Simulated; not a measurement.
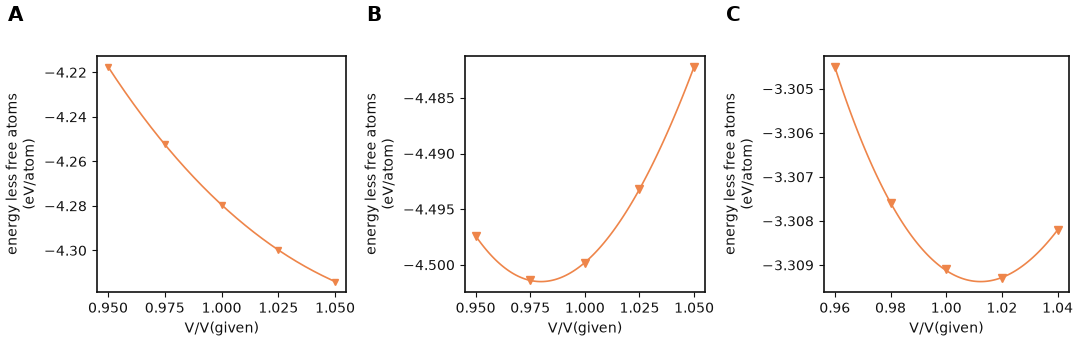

Each panel shows the energy less free atoms against V/V(given) for one of these solids: BaTe, Fm-3m (No. 225), 39.7 Å³/atom; LiBr, Fm-3m (No. 225), 20.7 Å³/atom; Lu, P6_3/mmc (No. 194), 29.7 Å³/atom.

How it was computed, with an electronic-structure code: periodic Kohn-Sham DFT of a crystal at fixed atoms, scaled to the stated factor times the given cell; pressure positive in compression, energy less spherical unpolarised free atoms. Level: PBE.

Which panel belongs to which solid?

A is BaTe (energy less free atoms from −4.3140 eV/atom to −4.2175 eV/atom); B is Lu (energy less free atoms from −4.5014 eV/atom to −4.4822 eV/atom, V0 29.1 Å³/atom, B0 46.3 GPa); C is LiBr (energy less free atoms from −3.3093 eV/atom to −3.3045 eV/atom, V0 20.93 Å³/atom, B0 25.3 GPa).

For BaTe, limits of the calculation: no spin-orbit coupling on heavy atoms; the volumes run don't bracket the minimum of the energy, so any equilibrium value is extrapolated.

For Lu, limits of the calculation: no spin-orbit coupling on heavy atoms; the atomic fractions, and in a volume scan the shape, are frozen while scaling, which makes layered, chain and framework solids too stiff.

Timing: 15 timed runs behind this (inputs of 2 atoms) took 3.2 to 50 s of wall time each (median 17 s), on one thread (processor not recorded). Launch command: `dft run input.yaml --threads 1 --pin off --max-ram 2048MiB --backend cpu --events-out ev --progress --plain --runs-dir out`. The program was a development build.
